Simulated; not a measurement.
**Ti: geometry relaxation (part 1 of 3)**

The run: geometry relaxation of Ti (slab, 16 atoms in the cell). Method and program: DFT PBE+D3(BJ), scalar-relativistic, plane waves, PAW, no spin polarisation.

The structure derives from an entry of the Crystallography Open Database. The input holds or restrains some coordinates. It belongs to a series of runs on one base structure; here: clean slab, lower half held. Figures and captions count atoms from 1; the log counts them from 0 in places.

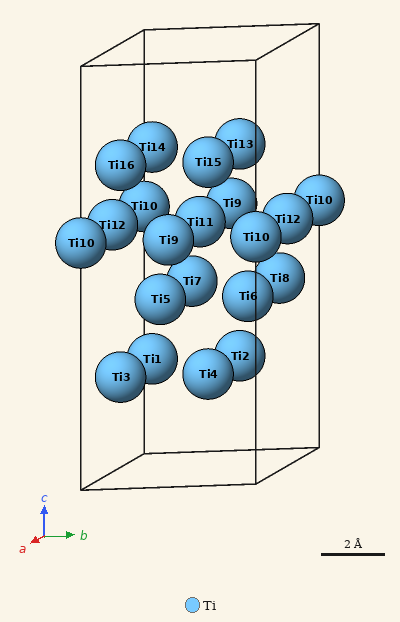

Figure 1. The input geometry (spheres-only view of the cell of the calculation, with the vacuum cut short, seen slightly off an axis; atoms are numbered from 1 in the order of the input). An atom can appear more than once, as a periodic image.

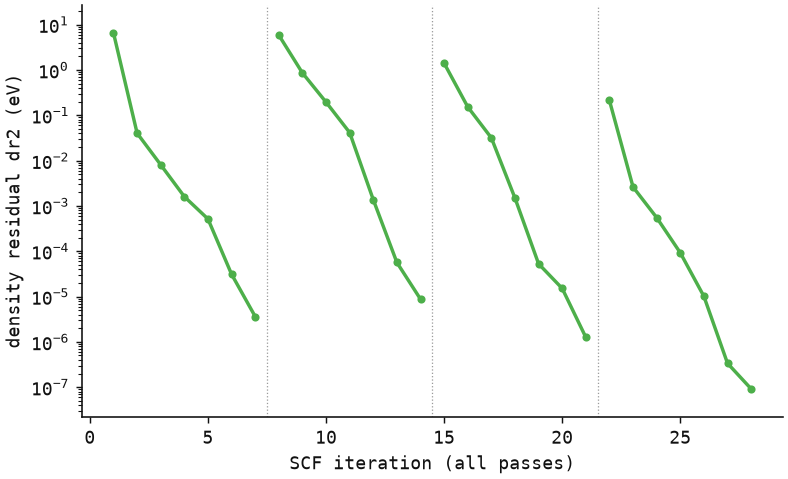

Figure 2. Convergence of the self-consistent field: density residual dr2 against the SCF iteration. The dotted lines part the SCF passes of the relaxation: geometry steps, rejected trials and re-solves on a re-selected basis. The passes take 7, 7, 7 and 7 iterations.

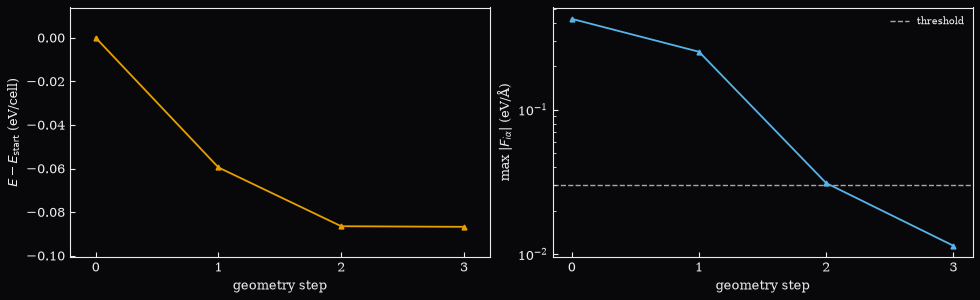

Figure 3. Progress of the restrained relaxation, step by step (the first geometry is step 0 here and step 1 in the log).

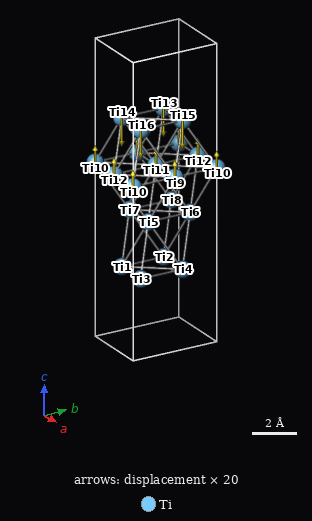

Figure 4. The starting structure with the displacements as yellow arrows, magnified 20 times (ball-and-stick view of the cell of the calculation, with the vacuum cut short, seen slightly off an axis). Over 3 geometry steps the energy falls by 86.8 meV per cell of the calculation. Largest force component left free by the constraints: 0.42 eV/Å at the start, 0.011 eV/Å at the end. The largest moves, 0.069 Å, are those of Ti13, Ti14, Ti15 and Ti16. The cell doesn't change. Among the contacts that change: Ti10–Ti14 2.855 → 2.766 Å, Ti5–Ti11 2.855 → 2.889 Å. (Atoms are counted from 1 in the order of the input.)

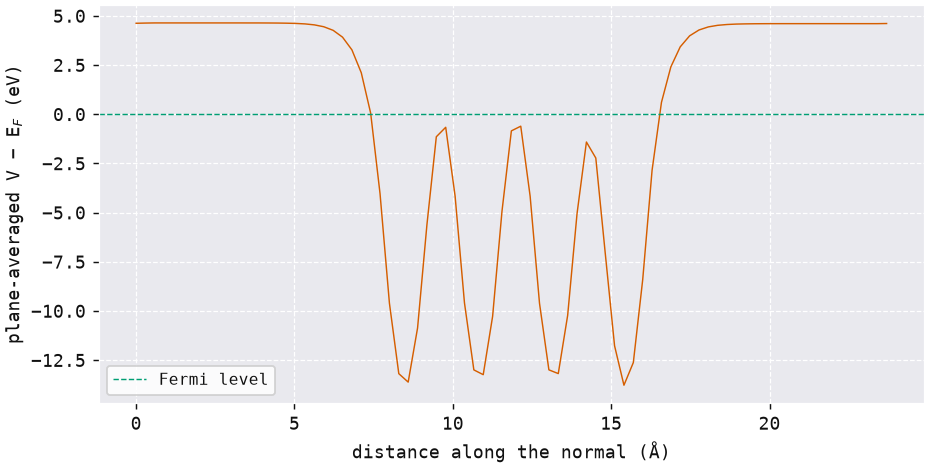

Figure 5. Plane average of the electrostatic potential energy of an electron across the cell, from the Fermi level. The vacuum level lies 4.60 eV above the Fermi level on the upper side and 4.64 eV on the lower.

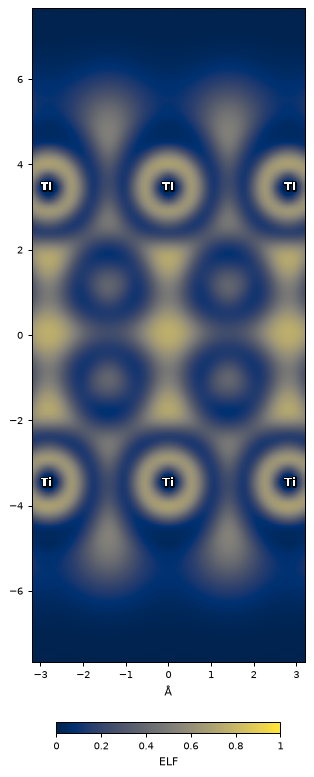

Figure 6. Electron localisation function on the (100) plane of the calculation cell, a cut from vacuum to vacuum. Ti–Ti (2.86 Å): the ELF is about 0.25 at the midpoint; no localised pair between them. The strong features right at Ti lie inside the PAW spheres (semicore, d or f shells) and say nothing about bonding. The fields are those of the smooth PAW valence density.

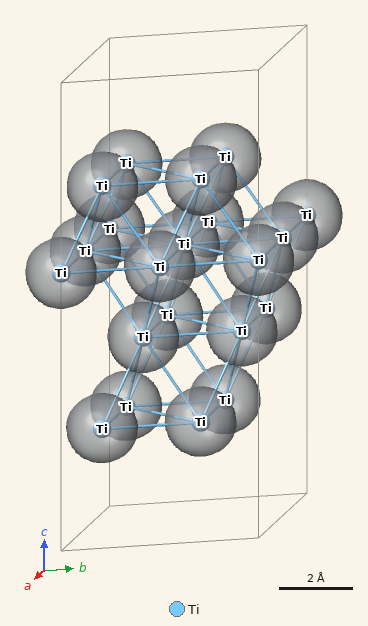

Figure 7. Isosurface of the valence pseudo-density at 0.4 e/Å³ (grey), seen slightly off an axis. Sticks mark near contacts. At this value the density breaks into separate islands; it holds about 75 % of the electrons treated as valence (semicore included). It is pinched off along the Ti–Ti (2.77 Å) and Ti–Ti (2.86 Å) contacts. On the grid the lowest density along these lines, outside the cores, is 0.23 e/Å³ (Ti–Ti, 2.77 Å) and 0.21 e/Å³ (Ti–Ti, 2.86 Å).

The input that produced these results follows, with the program's output.

Input:
```yaml
crystal:
  lattice:
    - [5.7102790052, 0.0, 0.0]
    - [-2.8551395026, 4.9452466812, 0.0]
    - [0.0, 0.0, 23.9936349258]
  atoms:
    - { symbol: Ti, position: [0.3333333333, 0.1666666667, 0.3542606206] }
    - { symbol: Ti, position: [0.3333333333, 0.6666666667, 0.3542606206] }
    - { symbol: Ti, position: [0.8333333333, 0.1666666667, 0.3542606206] }
    - { symbol: Ti, position: [0.8333333333, 0.6666666667, 0.3542606206] }
    - { symbol: Ti, position: [0.6666666667, 0.3333333333, 0.4514202069] }
    - { symbol: Ti, position: [0.6666666667, 0.8333333333, 0.4514202069] }
    - { symbol: Ti, position: [0.1666666667, 0.3333333333, 0.4514202069] }
    - { symbol: Ti, position: [0.1666666667, 0.8333333333, 0.4514202069] }
    - { symbol: Ti, position: [0.0, 0.5, 0.5485797931] }
    - { symbol: Ti, position: [0.0, 0.0, 0.5485797931] }
    - { symbol: Ti, position: [0.5, 0.5, 0.5485797931] }
    - { symbol: Ti, position: [0.5, 0.0, 0.5485797931] }
    - { symbol: Ti, position: [0.3333333333, 0.6666666667, 0.6457393794] }
    - { symbol: Ti, position: [0.3333333333, 0.1666666667, 0.6457393794] }
    - { symbol: Ti, position: [0.8333333333, 0.6666666667, 0.6457393794] }
    - { symbol: Ti, position: [0.8333333333, 0.1666666667, 0.6457393794] }
basis:
  ecutwfc: 420
kpoints:
  mp_grid: { grid: [6, 6, 1] }
hamiltonian:
  xc: pbe
  dispersion: d3bj
scf:
  occupations: { method: gaussian, width: 0.1 }
output:
  forces: true
  eigenvalues: true
  write_density: true
  write_potential: true
  elf: true
  volumetric_format: npy
relax:
  adjacent_minimum: "off"
  f_tol: 0.03
  max_steps: 70
  constraints: [{ sites: [0, 1, 2, 3, 4, 5, 6, 7] }]
efield:
  axis: 3
  dipole_correction: true
  ramp_width: 0.04
```

Command:
```bash
dft run input.yaml --threads 2 --pin off --max-ram 5120MiB --backend cpu --events-out ev --progress --plain --runs-dir out
```

What the program printed:
```
Engine: dft, x86_64-unknown-linux-gnu
Pseudopotentials: kind: paw
Pseudopotential: Ti, paw, valence charge 12, recommended cutoff 420 eV (normal), Ti.paw
Functional definition: PBE
  parameter kappa = 0.804
  parameter beta = 0.06672455060314922
  exchange = pbe_x(kappa = kappa, mu = beta*pi^2/3)
  correlation = pbe_c(beta = beta)
Crystal: 16 atoms, lattice volume = 677.550 Å³
Basis set: ecut = 420 eV, 13377 PW (Γ), exchange–correlation on 80×80×324 points (8 copies of the dense FFT grid, shifted against one another)
Bands: 116, of which v1, the nominal top of the filled ones, is band 96 counted from 1 (95 counted from 0)
Symmetry: 24 space group operations
k-points: 7 of 36 (time reversal used)
Non-local potential: Ti, projectors of the file, l = 0: 3, l = 1: 2, l = 2: 3, l = 3: 1
PAW form: soft (Blöchl's): semilocal exchange-correlation on the pseudo side does not see the compensation charge
PAW one-centre angular grid: Ti, 590 points (default); XC on 64 Gauss nodes
Initial density: superposition of atomic densities (neutral atoms: chi_scale 0, normalization atom), corrected by the library's trained network
Initial wavefunctions: pseudopotential atomic-orbital guess
Functional: x = pbe(κ = 0.804, μ = 0.2195149727645171), c = pbe(β = 0.06672455060314922)
SCF iter   1: F=—  HF=-39994.552745 eV  |F-HF|=—  |Δ(HF+E_count)|=         —  Δρ=1.03e-2  dr2=6.54e0  ethr=1.77e-3  p=0.000 e·Å  D=2.27e-13 V/Å  ΔV_dip=-0.00 eV  dr2_dipole=7.14e-16  V_vac-E_F(+/−)=4.30/4.30 eV  ⟨swp⟩=9.7  Hψ=3877  notcnv=0
efield: sawtooth ramp at fractional position 0.9800 (placed from the atoms, in the widest stretch of the axis that holds none; the zero of the levels goes with the place), width 0.0400; the density the first Hamiltonian is built on has a dipole p = 0.000 e·Å; the dipole correction subtracts the counter field D = 2.27e-13 V/Å, which shifts the + side's vacuum level by -0.00 eV against the − side's; the planar-averaged density in the ramp window peaks in size at 4.2e-5 e/Å³
preconditioner: auto → LDOS  [metal: Δε(μ)=0.021 eV  Ē_g=2.162 eV  σ=0.100 eV  W_gap=0.12  n_scr=100 (ndim 8)  ℏωp=11.4 eV  f_vac=0.534  D(μ)=32.21/eV (n_scr^D=304)  β→1.0]
SCF iter   2: F=—  HF=-39994.392735 eV  |F-HF|=—  |Δ(HF+E_count)|=   1.60e-1  Δρ=3.03e-3  dr2=4.02e-2  ethr=1.77e-3  p=0.000 e·Å  D=8.80e-6 V/Å  ΔV_dip=-0.00 eV  dr2_dipole=2.57e-6  V_vac-E_F(+/−)=4.52/4.52 eV  ⟨swp⟩=1.6  Hψ=953  notcnv=0  defer=8
SCF iter   3: F=—  HF=-39994.400922 eV  |F-HF|=—  |Δ(HF+E_count)|=   8.19e-3  Δρ=1.08e-3  dr2=8.06e-3  ethr=2.09e-5  p=-0.000 e·Å  D=-1.44e-5 V/Å  ΔV_dip=0.00 eV  dr2_dipole=1.52e-6  V_vac-E_F(+/−)=4.57/4.57 eV  ⟨swp⟩=2.7  Hψ=1493  notcnv=0  defer=18
SCF iter   4: F=—  HF=-39994.399588 eV  |F-HF|=—  |Δ(HF+E_count)|=   1.33e-3  Δρ=3.32e-4  dr2=1.60e-3  ethr=4.20e-6  p=-0.000 e·Å  D=-5.71e-6 V/Å  ΔV_dip=0.00 eV  dr2_dipole=6.11e-7  V_vac-E_F(+/−)=4.60/4.60 eV  ⟨swp⟩=2.7  Hψ=1638  notcnv=0  defer=12
SCF iter   5: F=—  HF=-39994.399802 eV  |F-HF|=—  |Δ(HF+E_count)|=   2.13e-4  Δρ=1.56e-4  dr2=5.15e-4  ethr=8.35e-7  p=-0.000 e·Å  D=-8.89e-6 V/Å  ΔV_dip=0.00 eV  dr2_dipole=1.05e-9  V_vac-E_F(+/−)=4.62/4.62 eV  ⟨swp⟩=2.3  Hψ=1070  notcnv=0  defer=12
SCF iter   6: F=—  HF=-39994.399798 eV  |F-HF|=—  |Δ(HF+E_count)|=   4.14e-6  Δρ=4.93e-5  dr2=3.10e-5  ethr=2.68e-7  p=-0.000 e·Å  D=-8.57e-6 V/Å  ΔV_dip=0.00 eV  dr2_dipole=6.33e-8  V_vac-E_F(+/−)=4.62/4.62 eV  ⟨swp⟩=2.0  Hψ=998  notcnv=0  defer=12
SCF iter   7: F=-39994.399806 eV  HF=-39994.399806 eV  |F-HF|=3.22e-7  |Δ(HF+E_count)|=   7.99e-6  Δρ=1.61e-5  dr2=3.62e-6  ethr=1.17e-8  p=-0.000 e·Å  D=-7.65e-6 V/Å  ΔV_dip=0.00 eV  dr2_dipole=9.45e-9  V_vac-E_F(+/−)=4.63/4.63 eV  ⟨swp⟩=23.0  Hψ=8405  notcnv=0
SCF 1 converged in 7 iterations: F = -39994.399806 eV  dr2 = 3.62e-6
  greatest PAW one-centre occupation: 0.999 electrons in one spin orbital (limit 2), on the Ti atom at site 7 (counted from 0), in its partial waves of l = 0
relax step   1: F+E_penalty+E_count = -39994.39980594 eV  Δ(F+E_penalty+E_count) = +0.000e0 eV  max|allowed force component| = 4.245e-1 eV/Å  Δτ_max = 0.0000 Å  (7 SCF iters, dr2 threshold 2.25e-5 eV, accepted)
Initial density: handed on by an earlier stage of this run
Initial wavefunctions: those handed on with the density
iter 1 solved again at ethr=2.67e-3 eV; its pass at ethr=3.10e-3 eV (dr2=5.13e0 eV) is discarded
SCF iter   1: F=—  HF=-39994.748690 eV  |F-HF|=—  |Δ(HF+E_count)|=         —  Δρ=1.04e-2  dr2=5.87e0  ethr=2.67e-3  p=-0.000 e·Å  D=-7.35e-6 V/Å  ΔV_dip=0.00 eV  dr2_dipole=4.70e-1  V_vac-E_F(+/−)=4.65/4.65 eV  ⟨swp⟩=1.1  Hψ=2657  notcnv=0  defer=4
efield: sawtooth ramp at fractional position 0.9800 (handed on by an earlier solve), width 0.0400; the density the first Hamiltonian is built on has a dipole p = -0.000 e·Å; the dipole correction subtracts the counter field D = -7.35e-6 V/Å, which shifts the + side's vacuum level by +0.00 eV against the − side's; the planar-averaged density in the ramp window peaks in size at 3.5e-6 e/Å³
preconditioner: auto → LDOS  [metal: Δε(μ)=0.017 eV  Ē_g=2.197 eV  σ=0.100 eV  W_gap=0.09  n_scr=100 (ndim 8)  ℏωp=11.4 eV  f_vac=0.540  D(μ)=35.42/eV (n_scr^D=328)  β→1.0]
SCF iter   2: F=—  HF=-39994.489627 eV  |F-HF|=—  |Δ(HF+E_count)|=   2.59e-1  Δρ=5.33e-3  dr2=8.59e-1  ethr=2.67e-3  p=0.033 e·Å  D=8.68e-3 V/Å  ΔV_dip=-0.21 eV  dr2_dipole=1.72e-1  V_vac-E_F(+/−)=4.42/4.63 eV  ⟨swp⟩=2.6  Hψ=1264  notcnv=0  defer=7
SCF iter   3: F=—  HF=-39994.472832 eV  |F-HF|=—  |Δ(HF+E_count)|=   1.68e-2  Δρ=2.21e-3  dr2=1.95e-1  ethr=4.47e-4  p=0.014 e·Å  D=3.85e-3 V/Å  ΔV_dip=-0.09 eV  dr2_dipole=2.24e-2  V_vac-E_F(+/−)=4.55/4.64 eV  ⟨swp⟩=2.4  Hψ=1322  notcnv=0  defer=16
SCF iter   4: F=—  HF=-39994.459938 eV  |F-HF|=—  |Δ(HF+E_count)|=   1.29e-2  Δρ=1.05e-3  dr2=4.15e-2  ethr=1.01e-4  p=0.015 e·Å  D=4.09e-3 V/Å  ΔV_dip=-0.10 eV  dr2_dipole=7.40e-3  V_vac-E_F(+/−)=4.55/4.64 eV  ⟨swp⟩=2.3  Hψ=1196  notcnv=0  defer=19
SCF iter   5: F=—  HF=-39994.458702 eV  |F-HF|=—  |Δ(HF+E_count)|=   1.24e-3  Δρ=2.23e-4  dr2=1.37e-3  ethr=2.16e-5  p=0.016 e·Å  D=4.19e-3 V/Å  ΔV_dip=-0.10 eV  dr2_dipole=4.43e-4  V_vac-E_F(+/−)=4.54/4.65 eV  ⟨swp⟩=2.0  Hψ=861  notcnv=0  defer=19
SCF iter   6: F=—  HF=-39994.459293 eV  |F-HF|=—  |Δ(HF+E_count)|=   5.91e-4  Δρ=7.71e-5  dr2=5.64e-5  ethr=7.16e-7  p=0.015 e·Å  D=4.06e-3 V/Å  ΔV_dip=-0.10 eV  dr2_dipole=1.26e-6  V_vac-E_F(+/−)=4.55/4.65 eV  ⟨swp⟩=2.0  Hψ=1137  notcnv=0  defer=19
SCF iter   7: F=-39994.459323 eV  HF=-39994.459323 eV  |F-HF|=1.73e-7  |Δ(HF+E_count)|=   3.01e-5  Δρ=2.81e-5  dr2=8.74e-6  ethr=5.87e-9  p=0.015 e·Å  D=3.95e-3 V/Å  ΔV_dip=-0.09 eV  dr2_dipole=2.39e-7  V_vac-E_F(+/−)=4.55/4.65 eV  ⟨swp⟩=22.1  Hψ=8674  notcnv=0
SCF 2 converged in 7 iterations: F = -39994.459323 eV  dr2 = 8.74e-6
  greatest PAW one-centre occupation: 0.999 electrons in one spin orbital (limit 2), on the Ti atom at site 11 (counted from 0), in its partial waves of l = 0
relax step   2: F+E_penalty+E_count = -39994.45932283 eV  Δ(F+E_penalty+E_count) = -5.952e-2 eV  max|allowed force component| = 2.514e-1 eV/Å  Δτ_max = 0.1191 Å  (7 SCF iters, dr2 threshold 1.13e-5 eV, accepted)
iter 1 solved again at ethr=6.66e-4 eV; its pass at ethr=3.10e-3 eV (dr2=1.28e0 eV) is discarded
SCF iter   1: F=—  HF=-39994.537198 eV  |F-HF|=—  |Δ(HF+E_count)|=         —  Δρ=4.99e-3  dr2=1.41e0  ethr=6.66e-4  p=0.015 e·Å  D=3.95e-3 V/Å  ΔV_dip=-0.09 eV  dr2_dipole=5.91e-2  V_vac-E_F(+/−)=4.54/4.64 eV  ⟨swp⟩=1.1  Hψ=2252  notcnv=0  defer=23
efield: sawtooth ramp at fractional position 0.9800 (handed on by an earlier solve), width 0.0400; the density the first Hamiltonian is built on has a dipole p = 0.015 e·Å; the dipole correction subtracts the counter field D = 3.95e-3 V/Å, which shifts the + side's vacuum level by -0.09 eV against the − side's; the planar-averaged density in the ramp window peaks in size at 1.5e-6 e/Å³
eigensolver tolerance schedule calibrated: the retry pair's looser diagonalisation under-reported the residual by θ = 0.09 (0.14/decade); ethr = c·dr2/N_el runs at the constant in force after the calibration composes with the one it found (an armed cap, an earlier calibration), c = 5.0e-2
preconditioner: auto → LDOS  [metal: Δε(μ)=0.026 eV  Ē_g=2.168 eV  σ=0.100 eV  W_gap=0.14  n_scr=100 (ndim 8)  ℏωp=11.4 eV  f_vac=0.536  D(μ)=34.07/eV (n_scr^D=316)  β→1.0]
SCF iter   2: F=—  HF=-39994.490966 eV  |F-HF|=—  |Δ(HF+E_count)|=   4.62e-2  Δρ=2.24e-3  dr2=1.53e-1  ethr=3.68e-4  p=-0.003 e·Å  D=-8.93e-4 V/Å  ΔV_dip=0.02 eV  dr2_dipole=7.46e-3  V_vac-E_F(+/−)=4.67/4.65 eV  ⟨swp⟩=2.0  Hψ=1097  notcnv=0  defer=23
SCF iter   3: F=—  HF=-39994.487276 eV  |F-HF|=—  |Δ(HF+E_count)|=   3.69e-3  Δρ=9.46e-4  dr2=3.17e-2  ethr=4.00e-5  p=0.005 e·Å  D=1.47e-3 V/Å  ΔV_dip=-0.04 eV  dr2_dipole=7.79e-4  V_vac-E_F(+/−)=4.60/4.64 eV  ⟨swp⟩=3.0  Hψ=1364  notcnv=0  defer=23
SCF iter   4: F=—  HF=-39994.485784 eV  |F-HF|=—  |Δ(HF+E_count)|=   1.49e-3  Δρ=2.47e-4  dr2=1.49e-3  ethr=8.26e-6  p=0.005 e·Å  D=1.42e-3 V/Å  ΔV_dip=-0.03 eV  dr2_dipole=3.32e-5  V_vac-E_F(+/−)=4.61/4.64 eV  ⟨swp⟩=2.7  Hψ=1159  notcnv=0  defer=23
SCF iter   5: F=—  HF=-39994.486244 eV  |F-HF|=—  |Δ(HF+E_count)|=   4.60e-4  Δρ=8.26e-5  dr2=5.27e-5  ethr=3.89e-7  p=0.005 e·Å  D=1.44e-3 V/Å  ΔV_dip=-0.03 eV  dr2_dipole=1.85e-6  V_vac-E_F(+/−)=4.61/4.64 eV  ⟨swp⟩=2.1  Hψ=1080  notcnv=0  defer=23
SCF iter   6: F=—  HF=-39994.486284 eV  |F-HF|=—  |Δ(HF+E_count)|=   4.01e-5  Δρ=3.31e-5  dr2=1.51e-5  ethr=1.37e-8  p=0.006 e·Å  D=1.60e-3 V/Å  ΔV_dip=-0.04 eV  dr2_dipole=1.14e-6  V_vac-E_F(+/−)=4.60/4.64 eV  ⟨swp⟩=3.3  Hψ=1511  notcnv=0  defer=23
SCF iter   7: F=-39994.486287 eV  HF=-39994.486287 eV  |F-HF|=1.57e-7  |Δ(HF+E_count)|=   2.76e-6  Δρ=1.03e-5  dr2=1.26e-6  ethr=1.03e-9  p=0.006 e·Å  D=1.69e-3 V/Å  ΔV_dip=-0.04 eV  dr2_dipole=4.72e-7  V_vac-E_F(+/−)=4.60/4.64 eV  ⟨swp⟩=18.3  Hψ=7514  notcnv=0
SCF 3 converged in 7 iterations: F = -39994.486287 eV  dr2 = 1.26e-6
relax step   3: F+E_penalty+E_count = -39994.48628709 eV  Δ(F+E_penalty+E_count) = -2.696e-2 eV  max|allowed force component| = 3.105e-2 eV/Å  Δτ_max = 0.0561 Å  (7 SCF iters, dr2 threshold 3.95e-6 eV, accepted)
```
